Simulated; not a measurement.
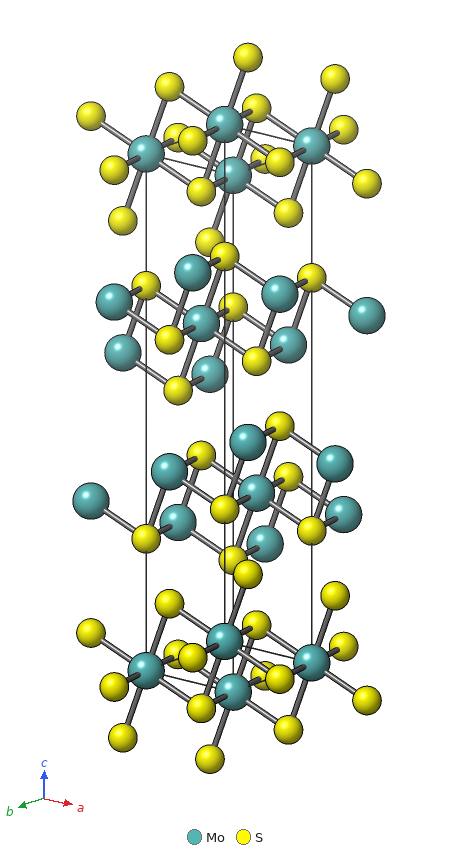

Ball-and-stick representation of a periodic structure, projected from a general direction. One conventional unit cell is framed, with atoms on its boundary repeated. Neighbours across the faces are drawn wherever a bond reaches them.

Caption:

- Its composition is MoS₂.
- Its lattice is rhombohedral (trigonal R), its space group R-3m (No. 166).
- Its structure type: cadmium chloride (CdCl₂) type.
- The cell comprises 3 formula units: 3 Mo, 6 S.
- Mo sits among six S in a distorted octahedral arrangement. Each S atom is coordinated by three Mo in a trigonal pyramidal arrangement. Not all metal-metal contacts are counted.
- The bonds build MoS2 layers parallel to (001).

Starting structure: a structure as deposited in the Crystallography Open Database. Earlier steps of the study may have refined or changed the cell and positions. The program was used for an electronic-structure calculation on it.

Run time: the r2SCAN single point behind this (3 atoms in its input) took 2.3 min (wall time) on one thread of Intel Xeon at 2.7 GHz, with a peak memory of 1.3 GiB. The host was shared, and the program was a development build.
